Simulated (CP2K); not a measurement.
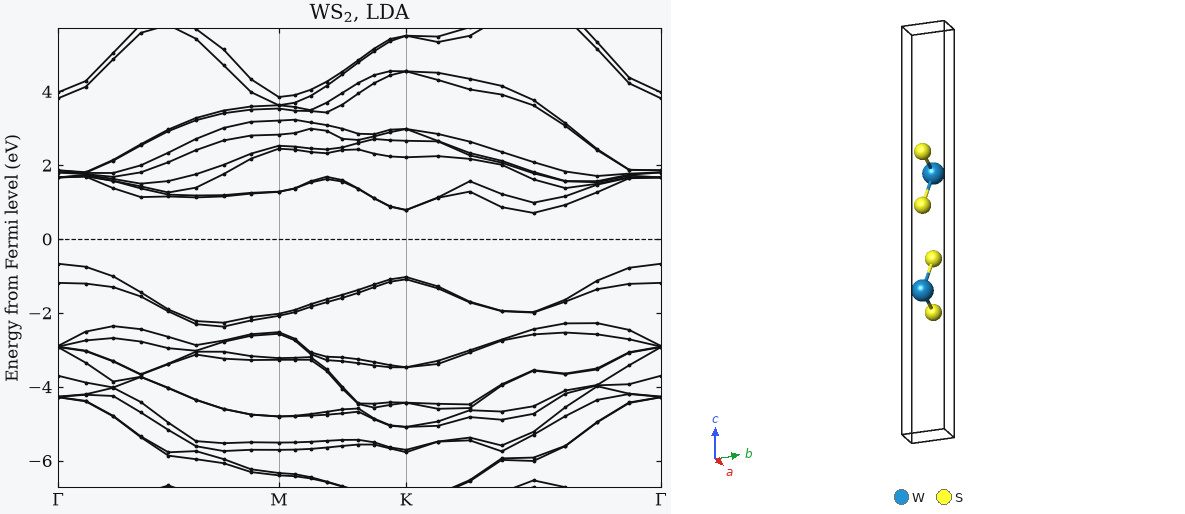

Band structure, beside the structure. Energies are counted from the Fermi level.

Calculation on a slab of WS2, 6 atoms in the cell.

CP2K 2026.2; LDA, GTH_POTENTIALS W GTH-PADE-q14, S GTH-PADE-q6; TZVP-MOLOPT-PBE-GTH basis, no spin polarisation, no spin-orbit coupling, 10×10×2 k mesh, Fermi-Dirac smearing of 0.05 eV.

**Read off the fundamental gap and say whether it is direct.**

The bands leave a gap. The gap along this path is 1.38 eV and indirect, from the valence-band top at Γ to the conduction-band bottom between K and Γ; the smallest direct gap is 1.81 eV, at K. At K the lowest conduction band lies only 0.08 eV higher.

**What are the direct gaps at Γ, K and M?**

The direct gaps are 2.34 eV at Γ, 1.81 eV at K and 3.30 eV at M.

The basis of atomic orbitals isn't converged, which shifts gaps and empty levels. Spin-orbit coupling is left out, which matters for W. The spacing between the layers, which shifts such gaps, was taken as given. LDA, GGA and most meta-GGA functionals understate gaps.

Run time: the LDA band structure behind this (6 atoms in its input) needed 26 s of wall time on 4 MPI ranks of Arm Neoverse V2. Command: `OMP_NUM_THREADS=1 mpirun -n 4 cp2k.psmp -i ws2_bands.inp -o ws2_bands.out`. The host was shared with other jobs.
